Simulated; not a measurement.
```yaml
crystal:
  lattice:
    - [3.03850, 0.00000, 0.00000]
    - [-1.51925, 2.63142, 0.00000]
    - [0.00000, 0.00000, 4.68600]
  atoms:
    - { symbol: Ti, position: [0.33333, 0.66667, 0.25000] }
    - { symbol: Ti, position: [0.66667, 0.33333, 0.75000] }
```

Space group P6₃/mmc; changed on purpose from its base cell (equal xx and yy strain of +3 %, PAW files); computed pressure about −11 GPa in this cell; computed without spin polarisation.

These are results of DFT, PBEsol, PAW with the program's default frozen-core files, scalar-relativistic, not measurements.

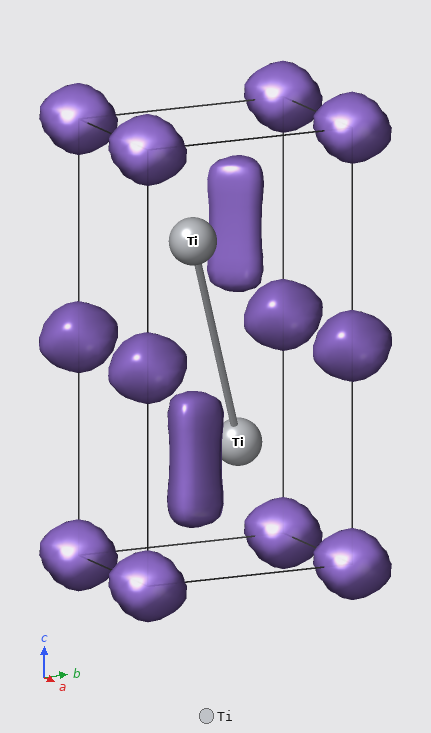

Ti. Isosurface of the ELF at 0.65 (purple), seen slightly off an axis. Only the valence region is drawn (cores and ρ < 0.01 e/Å³ removed). Sticks mark near contacts.

In a PAW calculation such maps are meaningful between the atoms, not at the nuclei.

What do the ELF domains correspond to?

Answer. At this value the surface marks out four pockets between the atoms, centred on no nucleus (multi-centre or interstitial), counted in one cell of 2 atoms. Regions shared between cells count once. There are no localised bonds or lone pairs at this value.

Values along the shortest contacts:
Ti–Ti (2.93 Å): the ELF is about 0.20 at the midpoint; no shared electron pair shows on this line. Ti–Ti (3.04 Å): the ELF is about 0.30 at the midpoint; no shared electron pair shows on this line.

Metal or insulator at this level of theory?

Answer. It has no gap at the Fermi level at this level of theory.

Cost: the run behind this (2 atoms in its input) took 4.8 s (wall time) on one thread of Arm Neoverse V1, with a peak memory of 0.36 GiB. Launch command: `dft run input.yaml --threads 1 --pin off --max-ram 3072MiB --backend cpu --events-out ev --progress --plain --runs-dir out`. The host was shared, so the time is rough. The program was a development build.
